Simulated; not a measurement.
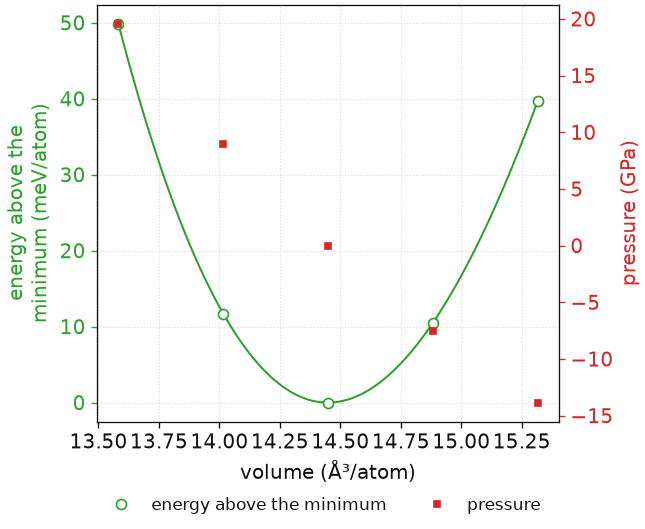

The picture above shows the energy above the minimum and pressure against volume for NbRh₃, space group Pm-3m (No. 221).

Cell as given: a = 3.866 Å, b = 3.866 Å, c = 3.866 Å, α = 90.00°, β = 90.00°, γ = 90.00°; 4 atoms.

How it was computed, with an electronic-structure code: third-order Birch-Murnaghan fit to density functional energies at scaled volumes of the given relaxed cell, shape and atoms relaxed at each volume (as far as symmetry leaves them free); energies count from the fitted minimum; plane waves with PAW datasets, Γ-centred k mesh. Level: r2SCAN, no spin polarisation.

- wave cutoff: 500 eV
- k mesh: 12×12×12
- occupations: Gaussian
- smearing width: 0.1 eV

Question: What equilibrium volume and bulk modulus follow from the curve?

Answer: A third-order Birch–Murnaghan fit gives V0 = 14.45 Å³/atom, B0 = 273 GPa and B′ = 4.8.

Question: What does the pressure do across the range?

Answer: It falls from 19.59 GPa at volume 13.582 Å³/atom to −13.85 GPa at 15.316 Å³/atom, and changes sign near 14.45 Å³/atom.

Question: Is there a gap?

Answer: No, the levels on the k mesh show a metal at every point.

One of the runs behind this, the r2SCAN cell relaxation (4 atoms in its input), took 82 s (wall time) on one thread of Arm Neoverse V2. Command: `dft run input.yaml --threads 1 --pin off --max-ram 2560MiB --backend cpu --events-out ev --progress --plain --runs-dir out`. The host was shared, so the time is rough. The program was a development build.
